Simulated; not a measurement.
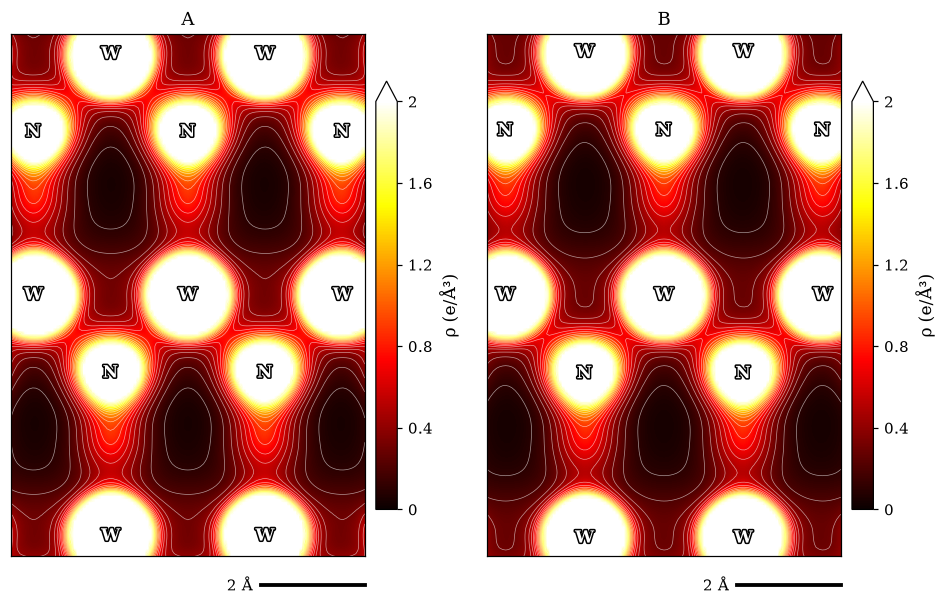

WN$_{2}$. The valence charge density (pseudo) of two cells that differ in size and shape, on the (011) plane of each (indices in the axes of the calculation cell), at one length scale and on one colour scale; one has 9.8 and the other 10.3 Å³ an atom.

Theory: DFT PBE, scalar-relativistic, plane waves, PAW.

In a PAW calculation such maps are meaningful between the atoms, not at the nuclei.

The larger cell:

```
W N
1.0
     3.04810    0.00000    0.00000
    -1.52405    2.63973    0.00000
     0.00000    0.00000    3.85000
W N
1 2
Direct
  0.66667 0.33333 0.50000
  0.00000 0.00000 0.81825
  0.00000 0.00000 0.18175
```

The smaller cell: a = 2.966 Å, b = 2.966 Å, c = 3.850 Å, α = 90.00°, β = 90.00°, γ = 120.00°.

Which panel shows the smaller cell, and what does the compression change?

Panel A is the smaller cell, by 5 % in volume. From the larger cell to the smaller, W–N goes from 2.14 to 2.11 Å, and the density at its midpoint from 0.71 to 0.77 e/Å³; the pressure goes from −16 to −1.7 GPa; the Kohn–Sham gap goes from 0.76 eV to 1.00 eV.

Cost: of two timed runs behind this (PBE single point; inputs of 3 atoms), the shorter needed 3.2 s of wall time and the longer 3.4 s, on one thread of Intel Xeon 6975P-C (Granite Rapids). The hosts were shared, so the times are rough. The program was a development build.
